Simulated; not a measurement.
Structure data:

```
Hf S
1.0
     3.63966    0.00000    0.00000
    -1.81983    3.15204    0.00000
     0.00000    0.00000    6.54001
Hf S
1 2
Direct
  0.00000 0.00000 0.00000
  0.66667 0.33333 0.76395
  0.33333 0.66667 0.23605
```

### Summarise the structure in words.

Chemical formula HfS₂. It belongs to space group P-3m1 (No. 164) and has a primitive hexagonal lattice. It adopts the structure known as cadmium iodide (CdI₂, 1T) type. The cell holds 3 atoms (1 Hf, 2 S), Z = 1. The polyhedra are HfS6 octahedra; they share edges. Hf bonds to six S in an octahedral arrangement at 2.61 Å. The coordination shell of S holds three Hf in a trigonal pyramidal arrangement at 2.61 Å. Some metal-metal contacts may not be counted. The contacts within bonding distance build HfS2 layers parallel to (001).

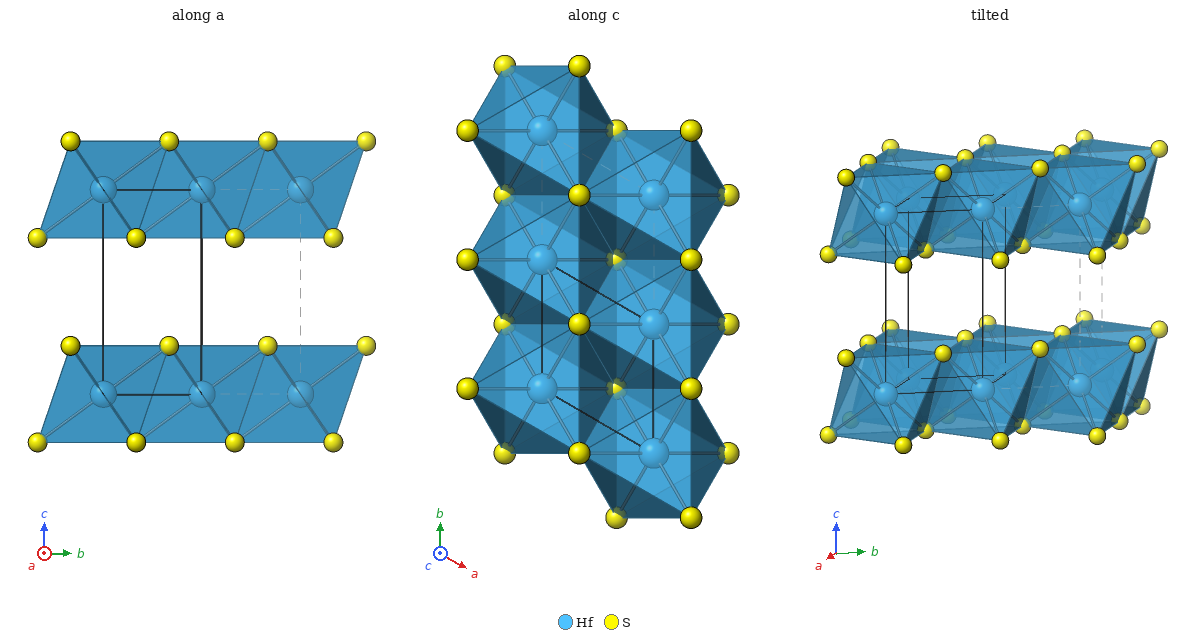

The crystal in a polyhedral representation, seen along the a axis, along the c axis and slightly off an axis. A block of 1×2×1 cells is shown, with one conventional unit cell in solid outline. Some atoms of the next cells are drawn as well.

Its origin is a structure listed in the Materials Project. The cell was then strained or its atoms displaced on purpose. It went into a calculation with the program.

At this level of theory the cell isn't at rest (stretched, at -6 GPa and forces up to 1.0 eV/Å), so its distances can differ from those at equilibrium, the more so the softer the solid.

The PBE+D3(BJ) single point behind this (3 atoms in its input) took 8.4 s of wall time on one thread of AMD EPYC 7R43 (Zen 3), with a peak memory of 0.49 GiB. The command was `dft run input.yaml --threads 1 --pin off --max-ram 2560MiB --backend cpu --events-out ev --progress --plain --runs-dir out`. The host was shared, so the time is rough. The program was a development build.
